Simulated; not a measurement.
## Run report: AgI, single-point calculation

AgI (P6₃mc, 4 atoms in the cell), computed with DFT, r2SCAN, PAW with the program's default frozen-core files, scalar-relativistic; levels at fixed fractional wave vectors of a strained or displaced cell, no spin polarisation.

The structure derives from an entry of the Crystallography Open Database. It belongs to a series of runs on one base structure; here: under 10 GPa. Figures and captions count atoms from 1; the log counts them from 0 in places.

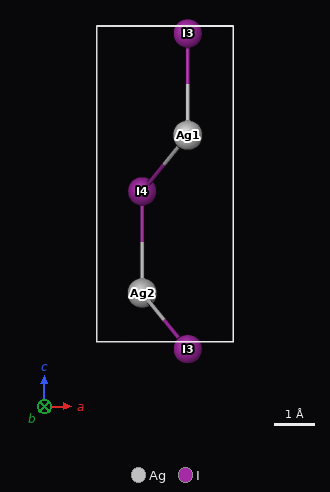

Fig. 1: The structure as given in the input (ball-and-stick view of the cell of the calculation, along the b axis; atoms are numbered from 1 in the order of the input).

## Key numbers

| quantity | value |
| --- | --- |
| outcome | converged |
| space group (tolerance 0.01 Å) | P6₃mc (186) |
| electrons treated | 72 |
| free energy | −30264.3366 eV |
| Fermi energy | 9.739 eV |
| gap on the k-point mesh | 1.40 eV |
| pressure | 9.98 GPa |
| largest force (length of the vector) | 0.002 eV/Å |
| hardware | 1 thread of Arm Neoverse N1, 54 GiB of memory available, shared host |
| wall time | 62 s |
| peak memory | 0.57 GiB |

The cell is under a pressure of 10.0 GPa at this level, so it is not at its equilibrium volume.

## The input
```yaml
crystal:
  lattice:
    - [4.01894695402, 0.0, 0.0]
    - [-2.00947347701, 3.48051015864, 0.0]
    - [0.0, 0.0, 8.04197267298]
  atoms:
    - { symbol: Ag, position: [0.666666666667, 0.333333333333, 0.653743951208] }
    - { symbol: Ag, position: [0.333333333333, 0.666666666667, 0.153743951208] }
    - { symbol: I, position: [0.666666666667, 0.333333333333, -0.023743951208] }
    - { symbol: I, position: [0.333333333333, 0.666666666667, 0.476256048792] }
kpoints:
  mp_grid: { grid: [6, 6, 4] }
scf:
  occupations: { method: fixed }
  convergence: { dr2_threshold: 1.0e-10 }
hamiltonian:
  xc: r2scan
  pseudopotentials: { kind: paw }
output:
  forces: true
  stress: true
  eigenstates:
    kpoints:
      - [0.0, 0.0, 0.0]
      - [0.0, 0.0, -0.5]
      - [-0.5, 0.0, 0.0]
      - [-0.5, 0.5, 0.0]
      - [0.0, -0.5, 0.0]
      - [-0.5, 0.0, -0.5]
      - [-0.5, 0.5, -0.5]
      - [0.0, -0.5, -0.5]
  eigenvalues: true
```

Launch command:
```bash
dft run input.yaml --threads 1 --pin off --max-ram 3072MiB --backend cpu --events-out ev --progress --plain --runs-dir out
```

## Output
```
Engine: dft, aarch64-unknown-linux-gnu
Pseudopotentials: kind: paw
Pseudopotential: Ag, paw, valence charge 19, recommended cutoff 500 eV (meta_gga), Ag.paw
Pseudopotential: I, paw, valence charge 17, recommended cutoff 500 eV (meta_gga), I.paw
Functional definition: r2SCAN
  parameter k0 = 0.174
  parameter k1 = 0.065
  parameter a1 = 4.9479
  exchange = r2scan_x(k0 = k0, k1 = k1, a1 = a1)
  correlation = r2scan_c
Crystal: 4 atoms, lattice volume = 112.491 Å³
Basis set: ecut = 500 eV, 2927 PW (Γ), exchange–correlation on 120×120×240 points (64 copies of the dense FFT grid, shifted against one another)
Bands: 44, of which v1, the nominal top of the filled ones, is band 36 counted from 1 (35 counted from 0)
Symmetry: 12 space group operations
Space group: P63mc (ITA 186), of the structure as read, at distance tolerance 4.8e-5 Å
k-points: 21 of 144 (time reversal used)
Non-local potential: Ag, projectors of the file, l = 0: 3, l = 1: 2, l = 2: 2, l = 3: 1
Non-local potential: I, projectors of the file, l = 0: 2, l = 1: 2, l = 2: 2, l = 3: 2
PAW form: soft (Blöchl's): semilocal exchange-correlation on the pseudo side does not see the compensation charge
PAW frozen core: Ag, regenerated for the run's functional (the file was generated under x = pbe(κ = 0.804, μ = 0.2195149727645171), c = pbe(β = 0.06672455060314922))
PAW frozen core: I, regenerated for the run's functional (the file was generated under x = pbe(κ = 0.804, μ = 0.2195149727645171), c = pbe(β = 0.06672455060314922))
PAW one-centre angular grid: Ag, 590 points (default); XC on 160 Gauss nodes
PAW one-centre angular grid: I, 590 points (default); XC on 160 Gauss nodes
Initial density: superposition of atomic densities (neutral atoms: chi_scale 0, normalization atom), corrected by the library's trained network
Initial wavefunctions: pseudopotential atomic-orbital guess
Functional: x = r2scan, c = r2scan; τ floored in thin density (d = 2e-4 eV/Å³)
SCF iter   1: F=—  HF=-30264.328156 eV  |F-HF|=—  |Δ(HF+E_count)|=         —  Δρ=6.46e-3  dr2=3.87e-2  dr2_τ=9.05e-3  ethr=1.77e-3  ⟨swp⟩=5.0  Hψ=3144  notcnv=0  defer=120
preconditioner: auto → Resta (q_TF=auto, 2.533 Å⁻¹)  ε∞=4.6  [insulator: Δε(μ)=1.391 eV  Ē_g=11.039 eV  n_scr=36 (ndim 8)  ℏωp=21.0 eV  f_vac=0.126  ε∞_Penn≈4.6]
SCF iter   2: F=—  HF=-30264.335266 eV  |F-HF|=—  |Δ(HF+E_count)|=   7.11e-3  Δρ=3.00e-3  dr2=3.93e-3  dr2_τ=1.18e-3  ethr=5.37e-5  ⟨swp⟩=2.8  Hψ=1531  notcnv=0  defer=124
SCF iter   3: F=—  HF=-30264.336238 eV  |F-HF|=—  |Δ(HF+E_count)|=   9.72e-4  Δρ=1.28e-3  dr2=9.78e-4  dr2_τ=7.11e-5  ethr=5.45e-6  ⟨swp⟩=2.5  Hψ=1379  notcnv=0  defer=124
SCF iter   4: F=—  HF=-30264.336588 eV  |F-HF|=—  |Δ(HF+E_count)|=   3.49e-4  Δρ=1.72e-4  dr2=4.30e-5  dr2_τ=1.75e-6  ethr=1.36e-6  ⟨swp⟩=2.0  Hψ=1285  notcnv=0  defer=124
SCF iter   5: F=—  HF=-30264.336590 eV  |F-HF|=—  |Δ(HF+E_count)|=   2.54e-6  Δρ=5.85e-5  dr2=5.40e-6  dr2_τ=1.16e-7  ethr=5.98e-8  ⟨swp⟩=2.1  Hψ=1139  notcnv=0  defer=122
SCF iter   6: F=—  HF=-30264.336607 eV  |F-HF|=—  |Δ(HF+E_count)|=   1.67e-5  Δρ=1.40e-5  dr2=2.74e-7  dr2_τ=6.77e-9  ethr=7.50e-9  ⟨swp⟩=2.0  Hψ=1248  notcnv=0  defer=122
SCF iter   7: F=—  HF=-30264.336607 eV  |F-HF|=—  |Δ(HF+E_count)|=   1.43e-7  Δρ=3.28e-6  dr2=1.16e-8  dr2_τ=3.48e-10  ethr=3.81e-10  ⟨swp⟩=2.0  Hψ=1241  notcnv=0  defer=122
SCF iter   8: F=—  HF=-30264.336607 eV  |F-HF|=—  |Δ(HF+E_count)|=   9.52e-9  Δρ=6.32e-7  dr2=3.58e-10  dr2_τ=5.83e-11  ethr=1.60e-11  ⟨swp⟩=2.0  Hψ=1241  notcnv=0  defer=122
SCF iter   9: F=-30264.336607 eV  HF=-30264.336607 eV  |F-HF|=2.18e-11  |Δ(HF+E_count)|=  6.55e-11  Δρ=1.26e-7  dr2=1.27e-11  dr2_τ=6.95e-13  ethr=1.00e-12  ⟨swp⟩=13.9  Hψ=5050  notcnv=0
SCF 1 converged in 9 iterations: F = -30264.336607 eV  dr2 = 1.27e-11
  greatest PAW one-centre occupation: 1.002 electrons in one spin orbital (limit 2), on the Ag atom at site 1 (counted from 0), in its partial waves of l = 1
NSCF: frozen V_eff on 8 k-points
SCF converged after 9 iterations
Free energy (F): -30264.336607 eV
Harris-Foulkes:  -30264.336607 eV  (|F-HF|=2.18e-11)
Internal energy: -30264.336607 eV  (E = F + TS)
E sigma→0 (E₀):  -30264.336607 eV
Fermi energy:    9.738547 eV
--- Per-component energies (eV) ---
  E_band       = -1455.432621
  E_kinetic    = 1441.118129
  E_local      = -9958.922992  (includes V_loc(G=0)·N_el)
  E_nonlocal   = -12.993261
  E_hartree    = 4772.604545
  E_xc         = -599.112965
  E_vxc        = -805.916389  (∫ρ·V_xc dr)
  E_paw        = -17527.733968  (= ΣΔE_a)
  E_vpaw       = -1718.009039  (= ΣTr[D̂ρ^β])
  E_aug_tail   = 0.000060  (compensation charges beyond the density's cutoff)
  E_vtau       = 54.081633  (kinetic-family band-sum trace: ∫τ·v_τ [+ j·A + Jᵃ·Aᵃ] dr)
  E_ewald      = -8378.423638
  E_core_change = -0.872515  (= ΣΔE_core)
  E_smearing   = -0.000000  (= −TS)
  E_closure    = -0.000000  (closes the sum)
  Σ components = -30264.336607   (vs F -30264.336607, Δ=0.00e0)
--- Forces (eV/Å), atoms counted from 1 ---
  atom   1  Ag     0.00000000    -0.00000000    -0.00167478
  atom   2  Ag     0.00000000     0.00000000    -0.00167478
  atom   3  I      0.00000000     0.00000000     0.00167294
  atom   4  I      0.00000000    -0.00000000     0.00167294
  max |Σ_I F_I| component: 3.68e-6 eV/Å
--- Stress (GPa, compression-positive) ---
        9.956316       0.000000       0.000000
        0.000000       9.956316       0.000000
        0.000000       0.000000      10.012864
  P = ⅓ Tr σ = 9.9752 GPa (99.752 kbar)
--- Band table (eV; the first three rows and the last of 21) ---
  k-point 0: bands = ["-84.1539", "-84.1539", "-46.8609", "-46.8608", "-46.7912", "-46.7912", "-46.7911", "-46.7911", "-36.6110", "-36.6100", "-36.5814", "-36.5814", "-36.5811", "-36.5811", "-36.5094", "-36.5094", "-36.5094", "-36.5094", "-4.5965", "-4.2190", "3.7622", "3.9118", "4.6472", "4.6472", "5.0020", "5.0020", "5.4696", "5.6480", "5.6480", "5.6779", "5.6779", "8.7344", "8.7571", "8.7571", "9.7385", "9.7385", "11.1398", "14.2463", "15.2219", "16.8538", "16.8538", "16.8830", "17.5728", "17.5728"]
  k-point 1: bands = ["-84.1539", "-84.1539", "-46.8609", "-46.8608", "-46.7912", "-46.7912", "-46.7911", "-46.7911", "-36.6108", "-36.6101", "-36.5814", "-36.5814", "-36.5811", "-36.5811", "-36.5094", "-36.5094", "-36.5094", "-36.5094", "-4.5451", "-4.2785", "3.7755", "3.8841", "4.6908", "4.6908", "4.9389", "4.9389", "5.6560", "5.6560", "5.6791", "5.6791", "5.7956", "7.8981", "8.8955", "8.8955", "9.5868", "9.5868", "12.0541", "14.0719", "15.3035", "16.4407", "16.9511", "16.9511", "17.4486", "17.4486"]
  k-point 2: bands = ["-84.1539", "-84.1539", "-46.8608", "-46.8608", "-46.7911", "-46.7911", "-46.7911", "-46.7911", "-36.6105", "-36.6105", "-36.5813", "-36.5813", "-36.5813", "-36.5813", "-36.5094", "-36.5094", "-36.5094", "-36.5094", "-4.4158", "-4.4158", "3.8233", "3.8233", "4.8056", "4.8056", "4.8056", "4.8056", "5.6717", "5.6717", "5.6717", "5.6717", "6.6814", "6.6814", "9.2345", "9.2345", "9.2345", "9.2345", "13.3601", "13.3601", "15.6755", "15.6755", "17.1874", "17.1874", "17.1874", "17.1874"]
  k-point 20: bands = ["-84.1538", "-84.1538", "-46.8607", "-46.8607", "-46.7922", "-46.7922", "-46.7922", "-46.7922", "-36.6096", "-36.6096", "-36.5816", "-36.5816", "-36.5814", "-36.5814", "-36.5086", "-36.5086", "-36.5084", "-36.5084", "-3.7925", "-3.7925", "4.0541", "4.0541", "4.2421", "4.2421", "5.0029", "5.0029", "5.7016", "5.7016", "5.8792", "5.8792", "6.2186", "6.2186", "7.2866", "7.2866", "7.9426", "7.9426", "13.3205", "13.3205", "14.4375", "14.4375", "17.4339", "17.4339", "18.8137", "18.8137"]
```
